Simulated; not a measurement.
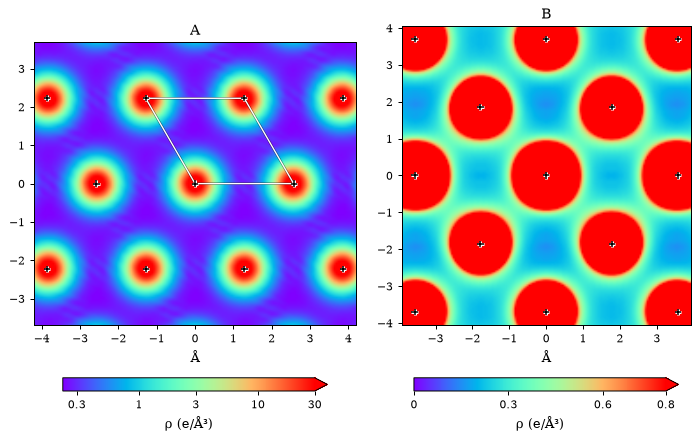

The valence charge density (pseudo) of 2 systems, each on a plane through atoms (crosses mark nuclei in the plane).

Method: Kohn-Sham DFT of a periodic cell, PBEsol, built-in PAW.

System 1: Zn, the (001) plane of the conventional cell. Space group R-3m; a cell that goes back to a database of computed crystals (as listed there, or changed since), not necessarily the ambient phase.

System 2: TaNi$_{3}$, the (010) plane of the standardised cell. Space group C2/m; a cell that goes back to a database of computed crystals (as listed there, or changed since), not necessarily the ambient phase; computed pressure about −3 GPa in this cell; the program warned that a starting moment wasn't kept; spin-polarised, but the moments vanished.

```xyz
8
Lattice="2.5209 -2.5257 0.0000 2.5719 2.5766 0.0000 0.0000 0.0000 7.4091" Properties=species:S:1:pos:R:3 pbc="T T T"
Ta    0.0000    0.0000    0.0000
Ta    2.5464    0.0255    3.7045
Ni    1.2604   -1.2628    1.8523
Ni    1.2860    1.2883    5.5568
Ni    1.2860    1.2883    1.8523
Ni    1.2604   -1.2628    5.5568
Ni    2.5464    0.0255    0.0000
Ni    0.0000    0.0000    3.7045
```

> Match each panel to its system.

Panel A is system 1, Zn: the plane holds Zn. Zn–Zn (2.57 Å): ρ is about 0.28 e/Å³ halfway. Panel B is system 2, TaNi$_{3}$: the plane holds Ta and Ni. Ta–Ni (2.57 Å): the density is about 0.37 e/Å³ at the midpoint.

Wall-clock times: PBEsol single point (4 atoms), 7.5 s; PBEsol cell relaxation (3 atoms), 14 s. They ran on 2 threads of AMD EPYC 9R45 (Zen 5). Launch command: `dft run input.yaml --threads 2 --pin off --max-ram 5632MiB --backend cpu --events-out ev --progress --plain --runs-dir out`. Each time covers all that its run computed. The hosts were shared, and the program was a development build.
